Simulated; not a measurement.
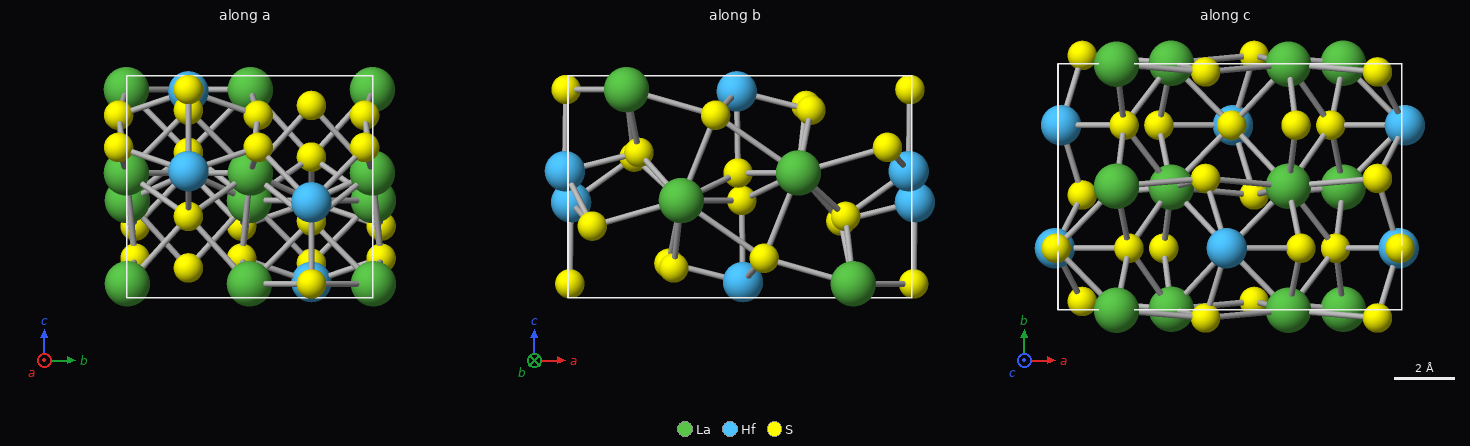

Ball-and-stick representation of a periodic structure, projected along the a axis, along the b axis and along the c axis. Thin lines show the conventional unit cell, with boundary atoms drawn in all their periodic places.

Cell parameters: a = 11.49 Å, b = 8.22 Å, c = 7.41 Å, α = 90.00°, β = 90.00°, γ = 90.00°.

The composition is La$_{2}$HfS$_{5}$.

### What is the coordination of La?

Nine S at about 2.9 to 3.4 Å.

### How far does the bonding extend?

The bonds build a three-dimensional framework.

The model was built from a structure listed in the Materials Project. Earlier steps of the study may have refined or changed the cell and positions. A calculation with the program used it as input.

The run behind this (32 atoms in its input) took 2.6 min of wall time on one thread (processor not recorded). The program was a development build.
